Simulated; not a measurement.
# Single-point calculation, with input and output: Li₂O (part 2 of 2)

Continued. System: Li₂O (slab, 48 atoms in the cell). Method: DFT PBE+D3(BJ), scalar-relativistic, plane waves, PAW, no spin polarisation; cutoff 420 eV, 3×2×1 k-mesh, Gaussian smearing of 0.05 eV. The structure derives from an entry of the Crystallography Open Database. It belongs to a series of runs on one base structure; here: the slab at its places in the relaxed adsorbed structure.

**The program's output, continued**
```
  k-point 0: bands = ["-46.1666", "-46.1519", "-46.1030", "-46.1000", "-46.0910", "-46.0870", "-46.0628", "-46.0560", "-46.0360", "-46.0255", "-46.0212", "-46.0138", "-45.7342", "-45.7305", "-45.7022", "-45.6990", "-45.5136", "-45.4930", "-45.4462", "-45.4424", "-45.4279", "-45.4253", "-45.3745", "-45.3598", "-45.3048", "-45.2761", "-45.2435", "-45.2343", "-45.2166", "-45.2087", "-45.1724", "-45.1485", "-18.3461", "-18.3123", "-18.2477", "-18.2349", "-18.1455", "-18.1356", "-18.0599", "-18.0477", "-17.5326", "-17.5256", "-17.3924", "-17.3852", "-17.3799", "-17.3786", "-17.3123", "-17.2980", "-5.4426", "-5.3662", "-5.2524", "-5.2027", "-4.9354", "-4.9129", "-4.7209", "-4.6359", "-4.6197", "-4.5391", "-4.3253", "-4.2535", "-4.1593", "-4.1304", "-4.1288", "-4.1042", "-4.0266", "-4.0233", "-4.0186", "-4.0148", "-3.9389", "-3.9342", "-3.8455", "-3.6671", "-3.6614", "-3.5803", "-3.4746", "-3.4349", "-3.4085", "-3.4049", "-3.3732", "-3.2527", "-3.2384", "-3.1456", "-3.0352", "-3.0328", "-2.9727", "-2.9716", "-2.9702", "-2.8853", "-2.8096", "-2.7639", "-2.7489", "-2.7421", "-2.7252", "-2.6851", "-2.6698", "-2.5895", "0.7349", "0.9277", "1.6833", "1.7861", "2.3396", "2.4671", "2.6131", "2.7402", "3.1183", "3.1937", "3.2171", "3.3222", "3.3571", "3.5019", "4.0646", "4.0823", "4.1270", "4.2903", "4.4241", "4.4575", "4.4827", "4.5045", "4.5590", "4.6469", "4.6766", "4.7134", "4.7194", "4.7652", "4.9035", "5.2604", "5.4527", "5.6630", "5.6805", "5.7991", "5.8517", "5.9735", "6.0270", "6.0877", "6.1232", "6.1597", "6.3457", "6.4511", "6.5732", "6.6486", "6.6742", "6.9279", "7.0622", "7.2297"]
  k-point 1: bands = ["-46.1478", "-46.1474", "-46.1338", "-46.1333", "-46.0601", "-46.0573", "-46.0554", "-46.0550", "-46.0443", "-46.0439", "-46.0208", "-46.0160", "-45.7320", "-45.7294", "-45.7031", "-45.7008", "-45.4961", "-45.4933", "-45.4722", "-45.4709", "-45.3987", "-45.3959", "-45.3784", "-45.3773", "-45.2865", "-45.2848", "-45.2581", "-45.2574", "-45.1925", "-45.1911", "-45.1676", "-45.1669", "-18.3304", "-18.3295", "-18.2421", "-18.2406", "-18.1417", "-18.1379", "-18.0559", "-18.0517", "-17.5323", "-17.5257", "-17.3895", "-17.3891", "-17.3792", "-17.3786", "-17.3055", "-17.3048", "-5.2151", "-5.2138", "-5.1354", "-5.1351", "-5.1098", "-5.1096", "-4.9478", "-4.9476", "-4.4627", "-4.4610", "-4.4532", "-4.4520", "-4.1405", "-4.1391", "-4.1141", "-4.1131", "-3.9498", "-3.9496", "-3.8688", "-3.8680", "-3.8346", "-3.8343", "-3.7494", "-3.7487", "-3.7284", "-3.7266", "-3.3772", "-3.3736", "-3.3527", "-3.3522", "-3.3459", "-3.3438", "-3.2469", "-3.2445", "-3.1787", "-3.1782", "-2.9204", "-2.9194", "-2.8712", "-2.8687", "-2.7926", "-2.7907", "-2.7625", "-2.7621", "-2.7051", "-2.7043", "-2.6711", "-2.6705", "1.1521", "1.1527", "1.2566", "1.2580", "2.7756", "2.7758", "2.8392", "2.8396", "3.4084", "3.4103", "3.4482", "3.4491", "3.5183", "3.5188", "3.6335", "3.6343", "3.8350", "3.8358", "4.0232", "4.0242", "4.2577", "4.2595", "4.8548", "4.8573", "4.8605", "4.8611", "4.9004", "4.9012", "4.9196", "4.9209", "5.4969", "5.4973", "5.9487", "5.9491", "6.2557", "6.2563", "6.2863", "6.2867", "6.3900", "6.3909", "6.4127", "6.4130", "6.4800", "6.4802", "6.6061", "6.6062", "6.8586", "6.8599"]
  k-point 2: bands = ["-46.1633", "-46.1552", "-46.1005", "-46.0972", "-46.0935", "-46.0898", "-46.0613", "-46.0573", "-46.0339", "-46.0276", "-46.0201", "-46.0147", "-45.7338", "-45.7309", "-45.7020", "-45.6993", "-45.5092", "-45.4985", "-45.4424", "-45.4388", "-45.4325", "-45.4298", "-45.3714", "-45.3636", "-45.3002", "-45.2797", "-45.2400", "-45.2305", "-45.2194", "-45.2116", "-45.1696", "-45.1506", "-18.3243", "-18.2949", "-18.2730", "-18.2528", "-18.1346", "-18.1279", "-18.0663", "-18.0588", "-17.5316", "-17.5246", "-17.3911", "-17.3864", "-17.3628", "-17.3597", "-17.3291", "-17.3188", "-5.1978", "-5.1548", "-5.1491", "-5.1145", "-4.8488", "-4.7829", "-4.7364", "-4.6578", "-4.4556", "-4.4047", "-4.4007", "-4.3313", "-4.3300", "-4.3080", "-4.3020", "-4.2925", "-4.0998", "-4.0251", "-4.0141", "-3.8929", "-3.8719", "-3.8666", "-3.7098", "-3.6622", "-3.6374", "-3.5354", "-3.4479", "-3.4058", "-3.3356", "-3.3315", "-3.3154", "-3.2667", "-3.2085", "-3.2055", "-3.1552", "-3.1337", "-3.0784", "-3.0760", "-3.0429", "-2.9928", "-2.9640", "-2.9506", "-2.8870", "-2.8437", "-2.8192", "-2.8085", "-2.7923", "-2.7418", "1.0789", "1.2018", "1.9161", "2.0139", "2.0322", "2.1860", "2.7445", "2.9326", "3.0394", "3.1919", "3.5088", "3.5344", "3.5895", "3.7003", "3.7639", "3.7788", "3.9361", "4.0235", "4.1703", "4.5039", "4.5274", "4.5617", "4.5840", "4.6026", "4.8414", "4.9525", "5.0304", "5.1037", "5.1068", "5.1919", "5.2341", "5.3124", "5.3939", "5.4483", "5.7370", "5.7854", "5.8253", "5.8448", "5.8787", "6.0521", "6.2122", "6.3745", "6.3998", "6.5115", "6.5374", "6.6024", "6.7114", "6.8333"]
  k-point 3: bands = ["-46.1447", "-46.1444", "-46.1369", "-46.1364", "-46.0598", "-46.0572", "-46.0531", "-46.0528", "-46.0466", "-46.0461", "-46.0208", "-46.0162", "-45.7320", "-45.7294", "-45.7032", "-45.7008", "-45.4932", "-45.4896", "-45.4767", "-45.4750", "-45.3966", "-45.3931", "-45.3817", "-45.3801", "-45.2824", "-45.2805", "-45.2612", "-45.2607", "-45.1896", "-45.1881", "-45.1699", "-45.1693", "-18.3105", "-18.3097", "-18.2639", "-18.2623", "-18.1331", "-18.1285", "-18.0649", "-18.0598", "-17.5314", "-17.5247", "-17.3890", "-17.3887", "-17.3616", "-17.3608", "-17.3243", "-17.3236", "-5.1244", "-5.1241", "-5.0054", "-5.0050", "-4.9011", "-4.9009", "-4.7708", "-4.7706", "-4.5794", "-4.5785", "-4.4422", "-4.4413", "-4.3975", "-4.3971", "-4.0785", "-4.0771", "-3.9686", "-3.9683", "-3.8725", "-3.8719", "-3.8241", "-3.8233", "-3.7244", "-3.7235", "-3.6272", "-3.6260", "-3.5575", "-3.5573", "-3.3383", "-3.3379", "-3.2836", "-3.2824", "-3.2243", "-3.2233", "-3.1639", "-3.1637", "-3.1155", "-3.1153", "-3.0056", "-3.0048", "-2.9030", "-2.9005", "-2.8496", "-2.8494", "-2.7896", "-2.7889", "-2.7763", "-2.7760", "1.4799", "1.4804", "1.5655", "1.5671", "2.3875", "2.3878", "2.4982", "2.4992", "3.1853", "3.1854", "3.3143", "3.3146", "3.9164", "3.9168", "4.1464", "4.1475", "4.2433", "4.2453", "4.3251", "4.3267", "4.3891", "4.3899", "4.4348", "4.4365", "4.5842", "4.5849", "5.0247", "5.0254", "5.0351", "5.0367", "5.2603", "5.2616", "5.5819", "5.5828", "5.8089", "5.8099", "5.8613", "5.8617", "6.0890", "6.0895", "6.2802", "6.2808", "6.3990", "6.4000", "6.5458", "6.5465", "6.8227", "6.8233"]
```

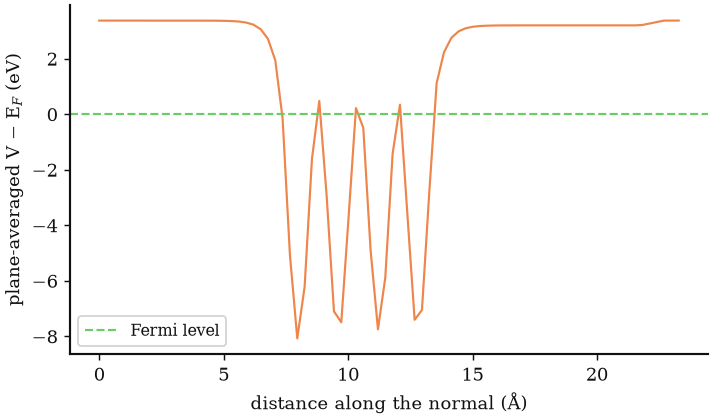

*Plane average of the electrostatic potential energy of an electron across the cell, from the Fermi level.*

The vacuum level lies 3.20 eV above the Fermi level on the upper side and 3.37 eV on the lower.

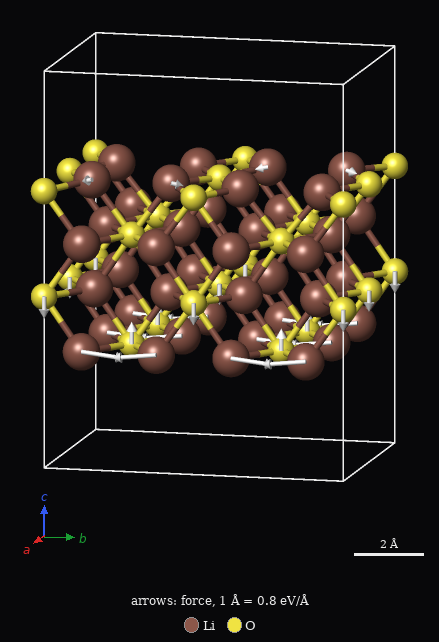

*Forces on the atoms as white arrows (ball-and-stick view of the cell of the calculation, with the vacuum cut short, seen slightly off an axis); the smallest are left out.*

The largest act on Li1, Li2, Li3, Li4, Li5, Li6 and 2 more (1.07 eV/Å); O23 (0.54 eV/Å); O11, O24 (0.53 eV/Å); O9, O10, O12 (0.53 eV/Å), among others. Atoms are counted from 1 in the order of the input and aren't labelled in the picture. The geometry is not a stationary point of this energy.

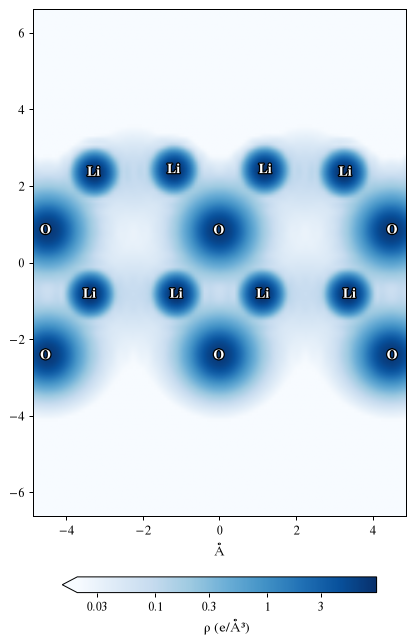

*Valence charge density (pseudo) on the (100) plane of the calculation cell, a cut from vacuum to vacuum.*

Atoms in the plane: O and Li. Li–O (1.96 Å): ρ is about 0.4 e/Å³ halfway. Li–O (1.96 Å): ρ at the midpoint is about 0.4 e/Å³. Li–O (2.02 Å): ρ at the midpoint is about 0.35 e/Å³. The density dies away to nearly zero in the vacuum. In a PAW calculation such maps are meaningful between the atoms, not at the nuclei.

**Results in brief**

- outcome: converged
- electrons treated: 192
- free energy: −15679.2496 eV
- vacuum level above the Fermi level, top face: 3.20 eV
- vacuum level above the Fermi level, bottom face: 3.37 eV
- Fermi energy: −0.927 eV
- gap on the k-point mesh: 3.32 eV
- vacuum level above the Fermi level (upper face): 3.20 eV
- largest force (length of the vector): 1.075 eV/Å
- wall time: 43 s (CPU time 2.2 min)
- peak memory: 3 GiB

Hardware used: 4 threads of Arm Neoverse V1. The host was shared with other jobs. The program was a development build.
